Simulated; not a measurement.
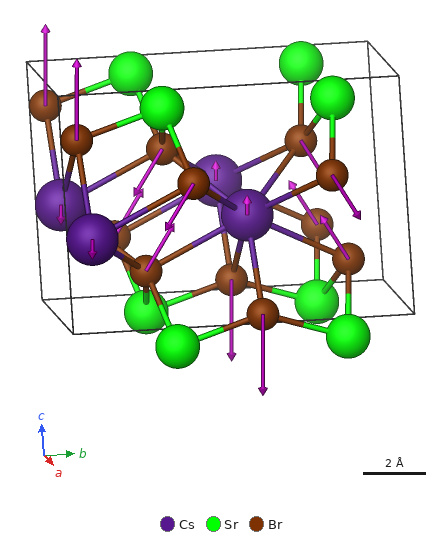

A relaxation of solid CsSrBr$_{3}$ (built on the database structure type). The starting structure is drawn; purple arrows show the displacements (the part carried along by the change of the cell is left out), 30 times their true length.

A ball-and-stick model of the cell of the calculation, repeated 2 × 1 × 1 with one cell outlined, seen slightly off an axis.

Theory: DFT, r2SCAN+rVV10, plane waves, PAW. Set-up: plane-wave cutoff 500 eV; k-point mesh 6 × 2 × 6; occupations fermi dirac; smearing width 0.03 eV; no spin polarisation; cell and atoms relaxed; force threshold 0.01 eV/Å; at most 120 steps.

Question: Atoms of which element are displaced furthest, and by how much?

Answer: Bromine: up to 0.092 Å, against 0.023 Å for caesium.

Question: Describe the change and its energy.

Answer: The largest moves relative to the cell, 0.092 Å, are those of Br atoms. Largest moves by element: Br 0.092 Å, Cs 0.023 Å. Sr stays in place. The drawn cell changes as follows: a 4.491 → 4.506 Å (+0.3 %), b 11.375 → 11.565 Å (+1.7 %), c 7.758 → 7.632 Å (−1.6 %), β 106.8° → 107.2°; the volume changes by +0.2 %. Among the contacts that change: Br–Cs 4.672 → 4.472 Å, Br–Cs 3.553 → 3.609 Å, Br–Sr 2.986 → 3.000 Å, Br–Sr 3.043 → 3.055 Å. Among the angles between lasting bonds that change: Sr–Br–Sr 144.5° → 149.0°, Cs–Br–Cs 110.3° → 112.9°, Cs–Br–Sr 151.0° → 148.9°. The space group stays Cmcm (No. 63). The energy falls by 1.4 meV per atom in 4 accepted moves (5 points after the start). The largest force component goes from 0.079 to 0.0032 eV/Å. The pressure goes from 0.29 to 0.00 GPa. At 1 point the geometry stayed and the basis and grid were re-selected for the new cell (energy shift of less than 0.05 meV per atom at most each time).

Run time: the r2SCAN+rVV10 relaxation behind this (10 atoms in its input) took 6.4 min of wall time on 4 threads of AMD EPYC (Zen 3), with a peak memory of 2 GiB. Launch command: `dft run input.yaml --threads 4 --pin off --max-ram 4608MiB --backend cpu --events-out ev --progress --plain --runs-dir out`. The host was shared, so the time is rough. The program was a development build.
